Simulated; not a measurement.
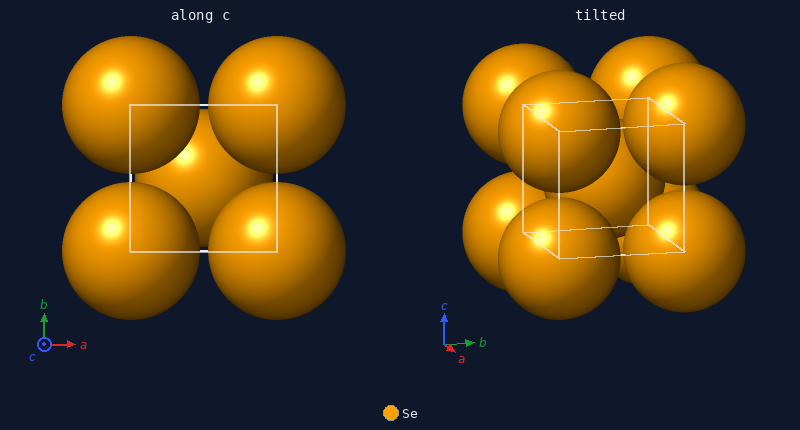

A space-filling rendering, viewed along the c axis and slightly off an axis. Thin lines show the conventional unit cell, with boundary atoms drawn in all their periodic places.

Se, space group Im-3m (No. 229), a = 3.50 Å, b = 3.50 Å, c = 3.50 Å, α = 90.00°, β = 90.00°, γ = 90.00°.

The calculation used DFT PBEsol, scalar-relativistic, plane waves, PAW, with a basis cut at 420 eV, k-points about 0.14 Å⁻¹ apart, Gaussian smearing of 0.1 eV, no spin polarisation.

### Predict the gap.

No gap: in this calculation bands cross the Fermi level.

### Would the cell expand or shrink if it could?

The computed pressure is -7.1 GPa (stretched: it would shrink).

It derives from a structure listed in the Materials Project. The cell was then strained or its atoms displaced on purpose. A calculation with the program used it as input.

At this level of theory the cell isn't at rest (stretched, at -7 GPa), so its distances can differ from those at equilibrium, the more so the softer the solid.

The PBEsol single point behind this took 9 s on one thread (processor not recorded). Command: `dft run input.yaml --threads 1 --pin off --max-ram 1331MiB --backend cpu --events-out ev --progress --plain --runs-dir out`. The program was a development build.
